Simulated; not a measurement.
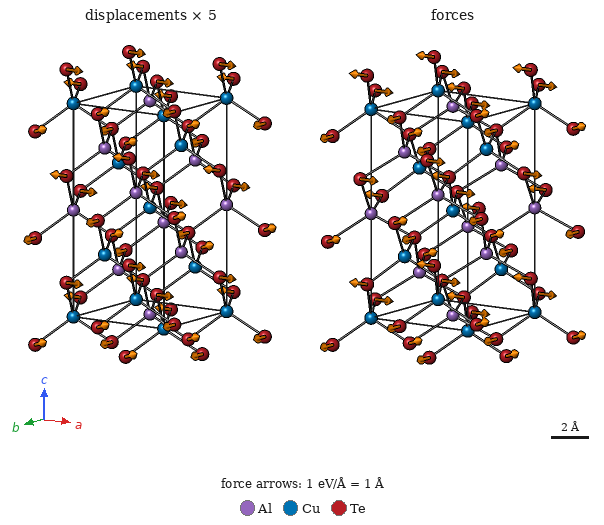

Left: solid AlCuTe2 (set up in I-42d) in its unrelaxed database cell, with orange arrows for the displacements applied to it (without the part that the change of the cell carries along). Right: the displaced structure with the computed forces. Besides, the cell is strained by −2.1 % along c and +6.9 % across it (volume +11.8 %). Style: ball-and-stick. Shown: the conventional cell (2 times the calculation's cell), from a free direction. Lengths and directions refer to the drawn axes.

Level of theory: DFT PBE, scalar-relativistic, plane waves, PAW. (plane-wave cutoff 420 eV; k-point mesh 6 × 6 × 6; occupations gaussian; smearing width 0.02 eV; no spin polarisation)

**Where do the forces point?**

The Te atoms are displaced by 0.23 Å relative to the cell. No relaxation follows. Some distances before and after: Al–Te 2.577 → 2.822 Å, Cu–Te 2.577 → 2.552 Å. The space group stays I-42d (No. 122). Energy change: +57.5 meV per atom. Pressure: 4.0 GPa before, −2.1 GPa after. The principal stresses (compression positive) are 0.2 GPa along c and −3.3 GPa across it. The largest forces, 1.2 eV/Å, act on 4 Te atoms of the calculation's cell. The forces point straight back along the displacements (cosine −1.00). The gap on the k-mesh: 1.49 eV before, 0.24 eV after.

Timing: of two timed runs behind this (PBE single point; inputs of 8 atoms), the shorter took 34 s of wall time and the longer 36 s, on one thread (processor not recorded). The program was a development build.
